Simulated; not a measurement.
Input

```
crystal:
  lattice:
    - [6.1274132876, -1.5195579568, -0.0026133737]
    - [6.1274132876, 1.5195579568, -0.0026133737]
    - [-1.3836386898, 0.0, 5.641083569]
  atoms:
    - { symbol: Ga, position: [0.341259205, 0.341259205, 0.6855528865] }
    - { symbol: Ga, position: [0.658740795, 0.658740795, 0.3144471135] }
    - { symbol: Ga, position: [0.9094930945, 0.9094930945, 0.2052289589] }
    - { symbol: Ga, position: [0.0905069055, 0.0905069055, 0.7947710411] }
    - { symbol: O, position: [0.5037036246, 0.5037036246, 0.7437495234] }
    - { symbol: O, position: [0.4962963754, 0.4962963754, 0.2562504766] }
    - { symbol: O, position: [0.826655851, 0.826655851, 0.4364660295] }
    - { symbol: O, position: [0.173344149, 0.173344149, 0.5635339705] }
    - { symbol: O, position: [0.1642075744, 0.1642075744, 0.1091301468] }
    - { symbol: O, position: [0.8357924256, 0.8357924256, 0.8908698532] }
kpoints:
  mp_grid: { grid: [8, 8, 4] }
  band_path:
    path:
      - [0.0, 0.0, 0.0]
      - [-0.266303588, 0.266303588, 0.0]
      - [-0.733696412, -0.266303588, 0.0]
      - [-0.5, -0.5, 0.0]
      - [-0.5, -0.5, 0.5]
      - [-0.7419050365, -0.2580949635, 0.5]
      - [-0.2580949635, 0.2580949635, 0.5]
      - [0.0, 0.0, 0.5]
      - [-0.5, 0.0, 0.5]
      - [0.447917, -0.458333, -0.5]
    npoints: 1
hamiltonian:
  xc: r2scan
scf:
  occupations: { method: fixed }
  n_extra_bands: 6
output:
  forces: true
  stress: true
  eigenvalues: true
  write_density: true
  write_potential: true
  elf: true
  volumetric_format: npy
```

Run with:

```sh
dft run input.yaml --threads 2 --pin off --max-ram 20275MiB --backend cpu --events-out ev --progress --plain --runs-dir out
```

Below, planes, directions and counts refer to the conventional cell (a = 12.25 Å, b = 3.04 Å, c = 5.81 Å, α = 90.00°, β = 103.81°, γ = 90.00°).

Space group C2/m; a cell that goes back to a database of computed crystals (as listed there, or changed since), not necessarily the ambient phase; started from the database structure prototype, which need not be the ambient phase.

All numbers below come from DFT, r2SCAN, plane waves, PAW.

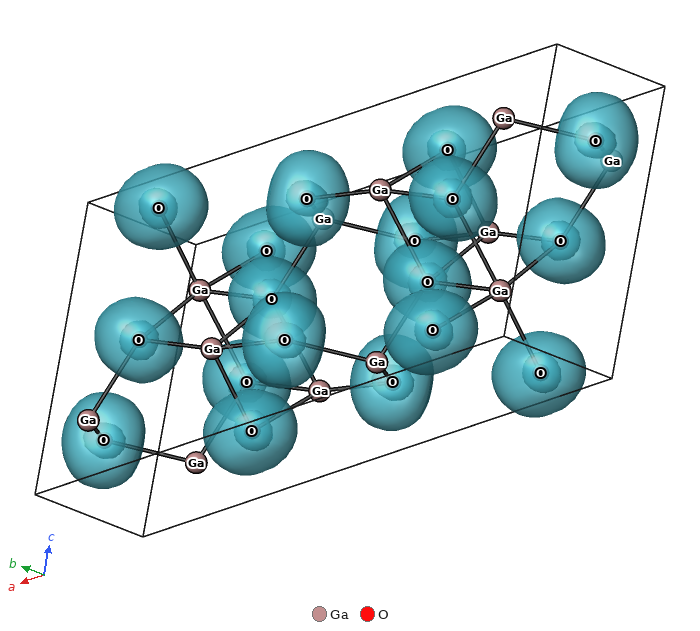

Ga2O3. Isosurface of the ELF at 0.7 (cyan), seen at an oblique angle. Only the valence region is drawn (cores and ρ < 0.01 e/Å³ removed). Sticks mark near contacts.

In a PAW calculation such maps are meaningful between the atoms, not at the nuclei.

Question: Describe the localisation domains.

Answer: The ELF exceeds this value in twelve regions wrapped around O (the valence shell of each), counted in one cell of 20 atoms. Regions shared between cells count once. Profiles from the grid: Ga–O (1.83 Å): the ELF peaks at about 0.80 in the valence shell of O, 0.6 Å from its nucleus, and is about 0.40 at the midpoint. Ga–O (1.94 Å): the ELF peaks at about 0.85 in the valence shell of O, 0.6 Å from its nucleus, and is about 0.35 at the midpoint.

Question: Does the calculation make it a metal, or give it a gap?

Answer: It is gapped, with a Kohn–Sham gap of 3.0 eV on the k-point mesh, an upper bound to the gap of this method.

Timing: the r2SCAN single point behind this (10 atoms in its input) needed 24 s of wall time on 2 threads of AMD EPYC 7R13 (Zen 3), with a peak memory of 1 GiB. The host was shared, and the program was a development build.
